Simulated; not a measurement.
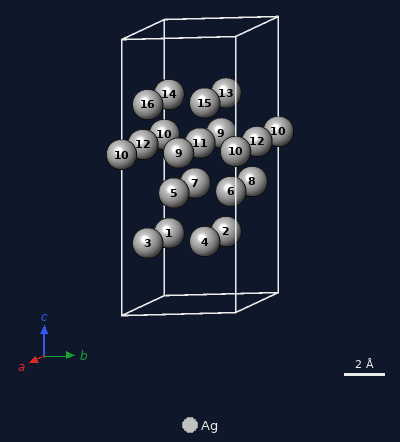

The input geometry (spheres-only view of the cell of the calculation, with the vacuum cut short, seen slightly off an axis; atoms are numbered from 1 in the order of the input). An atom can appear more than once, as a periodic image.

## Geometry relaxation, with input and output: Ag (part 1 of 3)

The run: geometry relaxation of Ag (slab, 16 atoms in the cell). Method and program: DFT PBE+D3(BJ), scalar-relativistic, plane waves, PAW, no spin polarisation.

The structure derives from an entry of the Crystallography Open Database. The input holds or restrains some coordinates. Figures and captions count atoms from 1; the log counts them from 0 in places.

Log:
```
Engine: dft, x86_64-unknown-linux-gnu
Pseudopotentials: kind: paw
Pseudopotential: Ag, paw, valence charge 19, recommended cutoff 420 eV (normal), Ag.paw
Functional definition: PBE
  parameter kappa = 0.804
  parameter beta = 0.06672455060314922
  exchange = pbe_x(kappa = kappa, mu = beta*pi^2/3)
  correlation = pbe_c(beta = beta)
Crystal: 16 atoms, lattice volume = 691.323 Å³
Basis set: ecut = 420 eV, 13617 PW (Γ), exchange–correlation on 80×80×324 points (8 copies of the dense FFT grid, shifted against one another)
Bands: 183, of which v1, the nominal top of the filled ones, is band 152 counted from 1 (151 counted from 0)
Symmetry: 24 space group operations
k-points: 7 of 36 (time reversal used)
Non-local potential: Ag, projectors of the file, l = 0: 3, l = 1: 2, l = 2: 2, l = 3: 1
PAW form: soft (Blöchl's): semilocal exchange-correlation on the pseudo side does not see the compensation charge
PAW one-centre angular grid: Ag, 590 points (default); XC on 64 Gauss nodes
Initial density: superposition of atomic densities (neutral atoms: chi_scale 0, normalization atom), corrected by the library's trained network
Initial wavefunctions: pseudopotential atomic-orbital guess
Functional: x = pbe(κ = 0.804, μ = 0.2195149727645171), c = pbe(β = 0.06672455060314922)
SCF iter   1: F=—  HF=-121453.278354 eV  |F-HF|=—  |Δ(HF+E_count)|=         —  Δρ=1.64e-3  dr2=1.32e-1  ethr=1.77e-3  p=0.000 e·Å  D=2.33e-13 V/Å  ΔV_dip=-0.00 eV  dr2_dipole=4.12e-8  V_vac-E_F(+/−)=4.46/4.46 eV  ⟨swp⟩=6.3  Hψ=4989  notcnv=0  defer=60
efield: sawtooth ramp at fractional position 0.9500 (placed from the atoms, in the widest stretch of the axis that holds none; the zero of the levels goes with the place), width 0.1000; the density the first Hamiltonian is built on has a dipole p = 0.000 e·Å; the dipole correction subtracts the counter field D = 2.33e-13 V/Å, which shifts the + side's vacuum level by -0.00 eV against the − side's; the planar-averaged density in the ramp window peaks in size at 5.3e-6 e/Å³
preconditioner: auto → LDOS  [metal: Δε(μ)=0.112 eV  Ē_g=9.325 eV  σ=0.100 eV  W_gap=0.46  n_scr=150 (ndim 8)  ℏωp=18.7 eV  f_vac=0.568  D(μ)=3.93/eV (n_scr^D=6)  β→1.0]
SCF iter   2: F=—  HF=-121453.293190 eV  |F-HF|=—  |Δ(HF+E_count)|=   1.48e-2  Δρ=1.78e-3  dr2=4.47e-2  ethr=4.33e-5  p=-0.000 e·Å  D=-2.45e-6 V/Å  ΔV_dip=0.00 eV  dr2_dipole=1.02e-7  V_vac-E_F(+/−)=4.48/4.48 eV  ⟨swp⟩=2.0  Hψ=2225  notcnv=0  defer=124
SCF iter   3: F=—  HF=-121453.287253 eV  |F-HF|=—  |Δ(HF+E_count)|=   5.94e-3  Δρ=6.78e-4  dr2=3.17e-3  ethr=1.47e-5  p=-0.000 e·Å  D=-3.46e-6 V/Å  ΔV_dip=0.00 eV  dr2_dipole=9.18e-9  V_vac-E_F(+/−)=4.50/4.50 eV  ⟨swp⟩=2.0  Hψ=1732  notcnv=0  defer=124
SCF iter   4: F=—  HF=-121453.287203 eV  |F-HF|=—  |Δ(HF+E_count)|=   4.92e-5  Δρ=7.59e-5  dr2=8.89e-5  ethr=1.04e-6  p=-0.000 e·Å  D=-7.76e-7 V/Å  ΔV_dip=0.00 eV  dr2_dipole=2.90e-10  V_vac-E_F(+/−)=4.50/4.50 eV  ⟨swp⟩=3.4  Hψ=2503  notcnv=0  defer=124
iter 5 did not close the SCF: its close was put off for the readings that it lacked (scf_convergence_deferred on its scf_iter line)
SCF iter   5: F=-121453.287260 eV  HF=-121453.287256 eV  |F-HF|=3.74e-6  |Δ(HF+E_count)|=   5.32e-5  Δρ=2.75e-5  dr2=4.70e-6  ethr=2.93e-8  p=-0.000 e·Å  D=-4.50e-7 V/Å  ΔV_dip=0.00 eV  dr2_dipole=1.99e-11  V_vac-E_F(+/−)=4.50/4.50 eV  ⟨swp⟩=2.9  Hψ=1802  notcnv=0  defer=124
SCF iter   6: F=-121453.287262 eV  HF=-121453.287262 eV  |F-HF|=3.47e-7  |Δ(HF+E_count)|=   5.20e-6  Δρ=8.17e-6  dr2=4.15e-7  ethr=1.55e-9  p=-0.000 e·Å  D=-3.88e-7 V/Å  ΔV_dip=0.00 eV  dr2_dipole=2.81e-11  V_vac-E_F(+/−)=4.50/4.50 eV  ⟨swp⟩=19.4  Hψ=11702  notcnv=0
SCF 1 converged in 6 iterations: F = -121453.287262 eV  dr2 = 4.15e-7
  greatest PAW one-centre occupation: 1.000 electrons in one spin orbital (limit 2), on the Ag atom at site 7 (counted from 0), in its partial waves of l = 0
relax step   1: F+E_penalty+E_count = -121453.28726202 eV  Δ(F+E_penalty+E_count) = +0.000e0 eV  max|allowed force component| = 1.139e-1 eV/Å  Δτ_max = 0.0000 Å  (6 SCF iters, dr2 threshold 2.25e-5 eV, accepted)
Initial density: handed on by an earlier stage of this run
Initial wavefunctions: those handed on with the density
iter 1 solved again at ethr=1.75e-6 eV; its pass at ethr=3.10e-3 eV (dr2=5.32e-3 eV) is discarded
SCF iter   1: F=—  HF=-121453.288782 eV  |F-HF|=—  |Δ(HF+E_count)|=         —  Δρ=9.42e-4  dr2=5.61e-3  ethr=1.75e-6  p=-0.000 e·Å  D=-4.47e-7 V/Å  ΔV_dip=0.00 eV  dr2_dipole=2.01e-4  V_vac-E_F(+/−)=4.51/4.51 eV  ⟨swp⟩=3.0  Hψ=4154  notcnv=0  defer=153
efield: sawtooth ramp at fractional position 0.9500 (handed on by an earlier solve), width 0.1000; the density the first Hamiltonian is built on has a dipole p = -0.000 e·Å; the dipole correction subtracts the counter field D = -4.47e-7 V/Å, which shifts the + side's vacuum level by +0.00 eV against the − side's; the planar-averaged density in the ramp window peaks in size at 7.5e-7 e/Å³
preconditioner: auto → LDOS  [insulator: Δε(μ)=0.130 eV  Ē_g=9.309 eV  σ=0.100 eV  W_gap=0.55  n_scr=150 (ndim 8)  ℏωp=18.7 eV  f_vac=0.569  D(μ)=4.30/eV (n_scr^D=8)  ε∞_Penn≈5.1  β→1.0]
SCF iter   2: F=—  HF=-121453.288352 eV  |F-HF|=—  |Δ(HF+E_count)|=   4.30e-4  Δρ=7.08e-4  dr2=6.24e-3  ethr=1.75e-6  p=-0.004 e·Å  D=-9.51e-4 V/Å  ΔV_dip=0.02 eV  dr2_dipole=8.51e-4  V_vac-E_F(+/−)=4.52/4.50 eV  ⟨swp⟩=2.0  Hψ=2072  notcnv=0  defer=153
SCF iter   3: F=—  HF=-121453.287042 eV  |F-HF|=—  |Δ(HF+E_count)|=   1.31e-3  Δρ=1.17e-4  dr2=7.08e-5  ethr=1.75e-6  p=-0.001 e·Å  D=-3.65e-4 V/Å  ΔV_dip=0.01 eV  dr2_dipole=1.86e-6  V_vac-E_F(+/−)=4.51/4.50 eV  ⟨swp⟩=2.0  Hψ=1736  notcnv=0  defer=153
SCF iter   4: F=—  HF=-121453.287829 eV  |F-HF|=—  |Δ(HF+E_count)|=   7.87e-4  Δρ=1.04e-4  dr2=7.43e-5  ethr=2.33e-8  p=-0.002 e·Å  D=-4.36e-4 V/Å  ΔV_dip=0.01 eV  dr2_dipole=5.62e-7  V_vac-E_F(+/−)=4.51/4.50 eV  ⟨swp⟩=3.0  Hψ=2656  notcnv=0  defer=153
SCF iter   5: F=—  HF=-121453.287812 eV  |F-HF|=—  |Δ(HF+E_count)|=   1.76e-5  Δρ=9.11e-6  dr2=1.43e-6  ethr=2.33e-8  p=-0.002 e·Å  D=-3.96e-4 V/Å  ΔV_dip=0.01 eV  dr2_dipole=1.03e-7  V_vac-E_F(+/−)=4.51/4.50 eV  ⟨swp⟩=2.0  Hψ=2100  notcnv=0  defer=153
SCF iter   6: F=-121453.287812 eV  HF=-121453.287812 eV  |F-HF|=7.28e-10  |Δ(HF+E_count)|=   1.05e-7  Δρ=3.08e-6  dr2=7.33e-8  ethr=3.29e-11  p=-0.002 e·Å  D=-3.99e-4 V/Å  ΔV_dip=0.01 eV  dr2_dipole=7.19e-9  V_vac-E_F(+/−)=4.50/4.50 eV  ⟨swp⟩=16.4  Hψ=10891  notcnv=0
SCF 2 converged in 6 iterations: F = -121453.287812 eV  dr2 = 7.33e-8
relax step   2: F+E_penalty+E_count = -121453.28781187 eV  Δ(F+E_penalty+E_count) = -5.499e-4 eV  max|allowed force component| = 1.087e-1 eV/Å  Δτ_max = 0.0413 Å  (6 SCF iters, accepted)
SCF iter   1: F=—  HF=-121453.291036 eV  |F-HF|=—  |Δ(HF+E_count)|=         —  Δρ=4.25e-4  dr2=1.20e-3  ethr=3.76e-6  p=-0.002 e·Å  D=-3.99e-4 V/Å  ΔV_dip=0.01 eV  dr2_dipole=9.95e-5  V_vac-E_F(+/−)=4.50/4.49 eV  ⟨swp⟩=3.0  Hψ=2823  notcnv=0  defer=159
efield: sawtooth ramp at fractional position 0.9500 (handed on by an earlier solve), width 0.1000; the density the first Hamiltonian is built on has a dipole p = -0.002 e·Å; the dipole correction subtracts the counter field D = -3.99e-4 V/Å, which shifts the + side's vacuum level by +0.01 eV against the − side's; the planar-averaged density in the ramp window peaks in size at 4.7e-7 e/Å³
preconditioner: auto → LDOS  [insulator: Δε(μ)=0.140 eV  Ē_g=9.299 eV  σ=0.100 eV  W_gap=0.58  n_scr=150 (ndim 8)  ℏωp=18.7 eV  f_vac=0.569  D(μ)=4.35/eV (n_scr^D=8)  ε∞_Penn≈5.1  β→1.0]
SCF iter   2: F=—  HF=-121453.291045 eV  |F-HF|=—  |Δ(HF+E_count)|=   8.66e-6  Δρ=3.25e-4  dr2=1.45e-3  ethr=3.95e-7  p=0.000 e·Å  D=1.04e-4 V/Å  ΔV_dip=-0.00 eV  dr2_dipole=3.56e-4  V_vac-E_F(+/−)=4.50/4.50 eV  ⟨swp⟩=2.1  Hψ=2421  notcnv=0  defer=159
SCF iter   3: F=—  HF=-121453.290762 eV  |F-HF|=—  |Δ(HF+E_count)|=   2.83e-4  Δρ=5.30e-5  dr2=1.82e-5  ethr=3.95e-7  p=-0.001 e·Å  D=-1.99e-4 V/Å  ΔV_dip=0.00 eV  dr2_dipole=2.57e-6  V_vac-E_F(+/−)=4.50/4.50 eV  ⟨swp⟩=2.0  Hψ=1736  notcnv=0  defer=159
SCF iter   4: F=—  HF=-121453.291485 eV  |F-HF|=—  |Δ(HF+E_count)|=   7.23e-4  Δρ=5.11e-5  dr2=1.88e-5  ethr=6.00e-9  p=-0.001 e·Å  D=-1.86e-4 V/Å  ΔV_dip=0.00 eV  dr2_dipole=1.26e-7  V_vac-E_F(+/−)=4.50/4.50 eV  ⟨swp⟩=3.0  Hψ=2650  notcnv=0  defer=159
SCF iter   5: F=—  HF=-121453.291480 eV  |F-HF|=—  |Δ(HF+E_count)|=   4.47e-6  Δρ=4.45e-6  dr2=1.96e-7  ethr=6.00e-9  p=-0.001 e·Å  D=-2.08e-4 V/Å  ΔV_dip=0.00 eV  dr2_dipole=9.32e-11  V_vac-E_F(+/−)=4.50/4.50 eV  ⟨swp⟩=2.0  Hψ=2112  notcnv=0  defer=159
SCF iter   6: F=-121453.291480 eV  HF=-121453.291480 eV  |F-HF|=3.05e-8  |Δ(HF+E_count)|=   1.49e-7  Δρ=1.69e-6  dr2=1.85e-8  ethr=3.29e-11  p=-0.001 e·Å  D=-2.06e-4 V/Å  ΔV_dip=0.00 eV  dr2_dipole=1.51e-9  V_vac-E_F(+/−)=4.50/4.50 eV  ⟨swp⟩=16.3  Hψ=9510  notcnv=0
SCF 3 converged in 6 iterations: F = -121453.291480 eV  dr2 = 1.85e-8
relax step   3: F+E_penalty+E_count = -121453.29148035 eV  Δ(F+E_penalty+E_count) = -3.668e-3 eV  max|allowed force component| = 2.785e-3 eV/Å  Δτ_max = 0.0189 Å  (6 SCF iters, accepted)
```

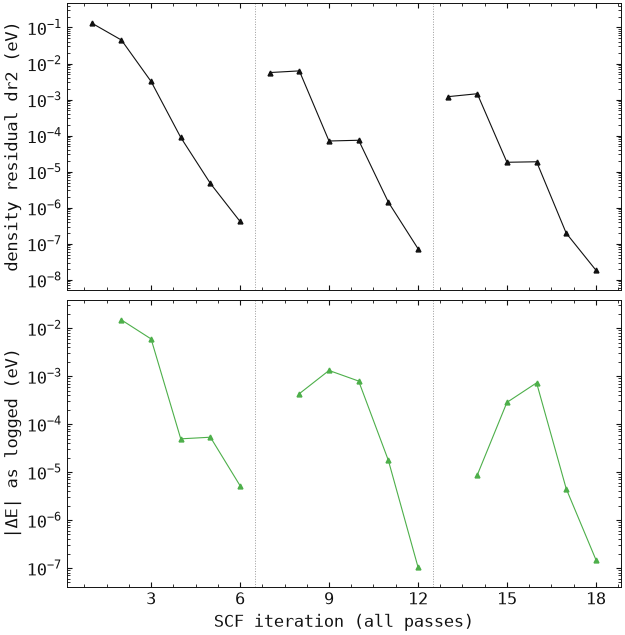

Convergence of the self-consistent field: density residual dr2 and size of the energy change against the SCF iteration. The dotted lines part the SCF passes of the relaxation: geometry steps, rejected trials and re-solves on a re-selected basis. The passes take 6, 6 and 6 iterations.

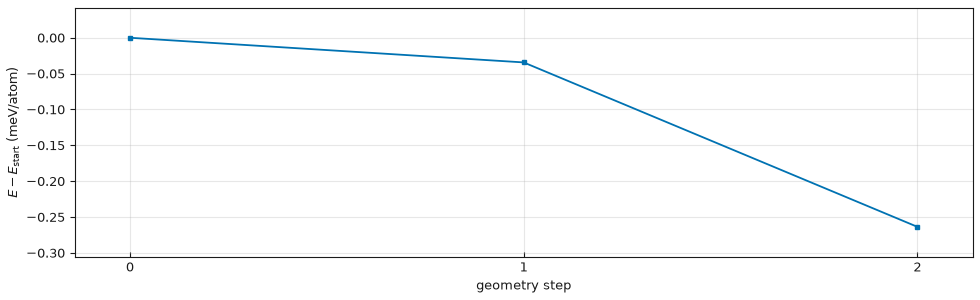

Progress of the restrained relaxation, step by step (the first geometry is step 0 here and step 1 in the log).

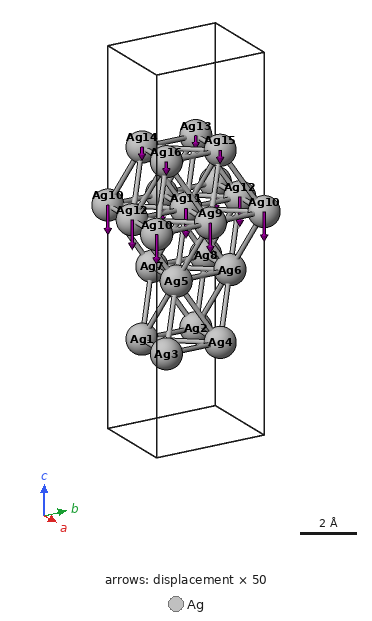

The starting structure with the displacements as pink arrows, magnified 50 times (ball-and-stick view of the cell of the calculation, with the vacuum cut short, seen slightly off an axis). Over 2 geometry steps the energy falls by 0.3 meV per atom. Largest force component left free by the constraints: 0.11 eV/Å at the start, 0.0028 eV/Å at the end. The largest moves, 0.022 Å, are those of Ag9, Ag10, Ag11 and Ag12. The cell stays as it was. Among the contacts that change: Ag5–Ag11 2.880 → 2.862 Å, Ag10–Ag14 2.880 → 2.890 Å. (Atoms are counted from 1 in the order of the input.)

```
SCF converged after 6 iterations
Free energy (F): -121453.291480 eV
Harris-Foulkes:  -121453.291480 eV  (|F-HF|=3.05e-8)
Internal energy: -121453.269721 eV  (E = F + TS)
E sigma→0 (E₀):  -121453.280601 eV
Entropy (-TS):   -0.021760 eV (-1.360 meV/atom)
Fermi energy:    4.153594 eV
Dipole field:    D = -0.000234 V/Å  (p = -0.000894 e·Å, saw-weighted, corrected)
Work function:   Φ+ = 4.5034 eV   Φ− = 4.4978 eV
Levels:          The Fermi level and band energies are counted from a zero that moves with the ramp; work functions are not
--- Per-component energies (eV) ---
  E_band       = -7724.783490
  E_kinetic    = 8440.867053
  E_local      = -482031.665909  (includes V_loc(G=0)·N_el)
  E_nonlocal   = 1281.854521
  E_hartree    = 237464.742743
  E_xc         = -2955.770509
  E_vxc        = -3755.115244  (∫ρ·V_xc dr)
  E_paw        = -62435.421038  (= ΣΔE_a)
  E_vpaw       = -6590.219263  (= ΣTr[D̂ρ^β])
  E_aug_tail   = 0.005158  (compensation charges beyond the density's cutoff)
  E_efield     = 0.000000  (sawtooth field / dipole correction)
  E_vefield    = -0.000584  (∫n·V_field dr)
  E_ewald      = 178789.365679
  E_disp       = -7.247419  (pairwise vdW)
  E_smearing   = -0.021760  (= −TS)
  E_closure    = -0.000000  (closes the sum)
  Σ components = -121453.291480   (vs F -121453.291480, Δ=0.00e0)
--- Forces (eV/Å), atoms counted from 1 ---
  atom   1  Ag    -0.00000000    -0.00000000    -0.03701499
  atom   2  Ag    -0.00000000    -0.00000000    -0.03701499
  atom   3  Ag    -0.00000000    -0.00000000    -0.03701499
  atom   4  Ag     0.00000000    -0.00000000    -0.03701499
  atom   5  Ag     0.00000000    -0.00000000     0.03403353
  atom   6  Ag    -0.00000000    -0.00000000     0.03403353
  atom   7  Ag    -0.00000000    -0.00000000     0.03403353
  atom   8  Ag    -0.00000000    -0.00000000     0.03403353
  atom   9  Ag     0.00000000     0.00000000     0.00278488
  atom  10  Ag     0.00000000     0.00000000     0.00278488
  atom  11  Ag     0.00000000     0.00000000     0.00278488
  atom  12  Ag     0.00000000     0.00000000     0.00278488
  atom  13  Ag     0.00000000     0.00000000     0.00017150
  atom  14  Ag     0.00000000     0.00000000     0.00017150
  atom  15  Ag     0.00000000     0.00000000     0.00017150
  atom  16  Ag    -0.00000000     0.00000000     0.00017150
  max |Σ_I F_I| component: 1.00e-4 eV/Å
--- Band table (eV; the first three rows and the last of 7) ---
  k-point 0: bands = ["-87.7833", "-87.7726", "-87.7685", "-87.7685", "-87.7685", "-87.7633", "-87.7633", "-87.7633", "-87.6161", "-87.6100", "-87.6042", "-87.6042", "-87.6042", "-87.5981", "-87.5981", "-87.5981", "-51.3302", "-51.3302", "-51.3302", "-51.3242", "-51.3227", "-51.3227", "-51.3227", "-51.2646", "-51.2646", "-51.2646", "-51.2418", "-51.2418", "-51.2418", "-51.2368", "-51.2298", "-51.2298", "-51.2298", "-51.2078", "-51.2078", "-51.2078", "-51.1930", "-51.1930", "-51.1784", "-51.1784",
      "-51.1675", "-51.1675", "-51.1675", "-51.1623", "-51.1623", "-51.1623", "-51.0768", "-51.0768", "-51.0768", "-51.0712", "-51.0712", "-51.0712", "-51.0633", "-51.0558", "-51.0536", "-51.0536", "-51.0536", "-51.0466", "-51.0466", "-51.0466", "-51.0445", "-51.0445", "-51.0388", "-51.0388", "-3.2893", "-2.3856", "-2.1268", "-2.1268", "-2.1268", "-2.1121", "-2.0366", "-2.0366", "-2.0366", "-1.9673", "-1.9673", "-1.9673", "-1.9510", "-1.7403", "-1.7403", "-1.7403",
      "-1.6051", "-1.6051", "-1.6051", "-1.2960", "-1.2960", "-1.2960", "-0.7524", "-0.7524", "-0.7524", "-0.6850", "-0.6850", "-0.6850", "-0.6311", "-0.5718", "-0.5718", "-0.5228", "-0.5228", "-0.4791", "-0.4595", "-0.4595", "-0.4595", "-0.3423", "-0.3423", "-0.2893", "-0.2893", "0.1044", "0.1044", "0.1044", "0.1582", "0.1582", "0.1582", "0.4383", "0.4383", "0.4604", "0.4604", "0.4604", "0.5769", "0.5769", "0.7049", "0.7049",
      "0.7049", "0.7842", "0.8987", "0.8987", "0.9475", "0.9475", "0.9475", "1.1238", "1.1238", "1.1238", "1.1709", "1.1709", "1.2258", "1.2258", "1.2258", "1.2699", "1.2699", "1.2699", "1.3501", "1.3501", "1.3501", "1.4470", "1.4470", "1.4470", "1.4693", "1.4693", "1.4693", "3.1766", "4.2698", "4.2698", "4.2698", "4.3873", "5.0943", "5.0943", "5.0943", "5.5998", "5.5998", "5.5998", "5.8015", "5.8015",
      "5.8015", "8.2468", "8.2559", "8.2559", "8.2559", "8.3803", "8.7916", "8.7916", "8.7916", "9.4278", "9.5316", "9.5316", "9.5316", "9.7781", "10.7470", "10.7470", "10.7470", "11.4390", "11.7485", "12.4404", "12.4404", "12.4404", "12.8288"]
```

Time and hardware: a run of the PBE+D3(BJ) relaxation behind this (16 atoms in its input) needed 47 s on 4 threads of Intel Xeon Platinum 8488C (Sapphire Rapids), with a peak memory of 2.7 GiB. Command: `dft run input.yaml --threads 4 --pin off --max-ram 10240MiB --backend cpu --events-out ev --progress --plain --runs-dir out`. The host was shared, so the time is rough. The program was a development build.
